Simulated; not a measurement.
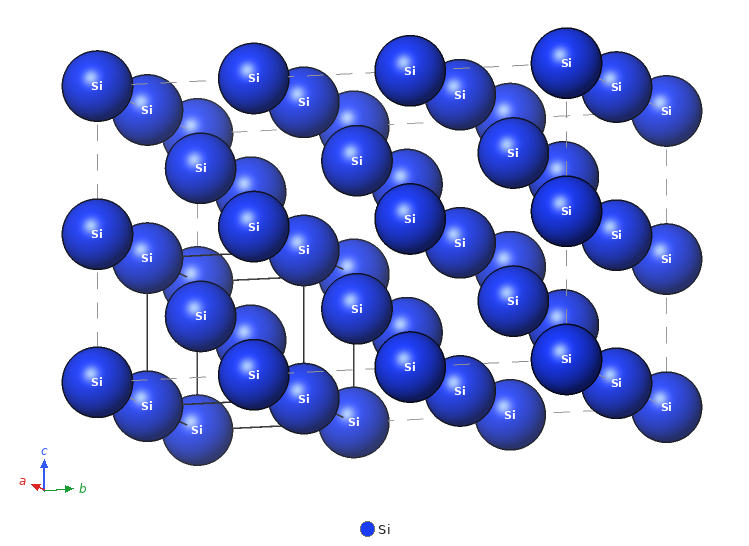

Crystal structure, spheres-only style, seen from a general direction. The conventional unit cell (solid box) is repeated to 2×3×2 cells.

Si, space group I4/mmm (No. 139), a = 3.12 Å, b = 3.12 Å, c = 2.85 Å, α = 90.00°, β = 90.00°, γ = 90.00°.

Calculation details: unnamed code, DFT LDA, scalar-relativistic, plane waves, PAW; a 420 eV plane-wave basis, k-points about 0.14 Å⁻¹ apart, Gaussian smearing of 0.15 eV, no spin polarisation.

Question: What does the calculation say: metal or gapped?

Answer: No gap: in this calculation bands cross the Fermi level.

Question: Would the cell expand or shrink if it could?

Answer: The computed pressure is 0.8 GPa (compressed: it would expand). The stress isn't hydrostatic: its largest component is 2.2 GPa in size.

The initial geometry was a structure listed in the Materials Project. The cell was then strained or its atoms displaced on purpose. It was the input of a calculation with the program.

Timing: the LDA single point behind this took 4.7 s of wall time on one thread of Intel Xeon Platinum 8488C (Sapphire Rapids), with a peak memory of 0.4 GiB. The host was shared, so the time is rough. The program was a development build.
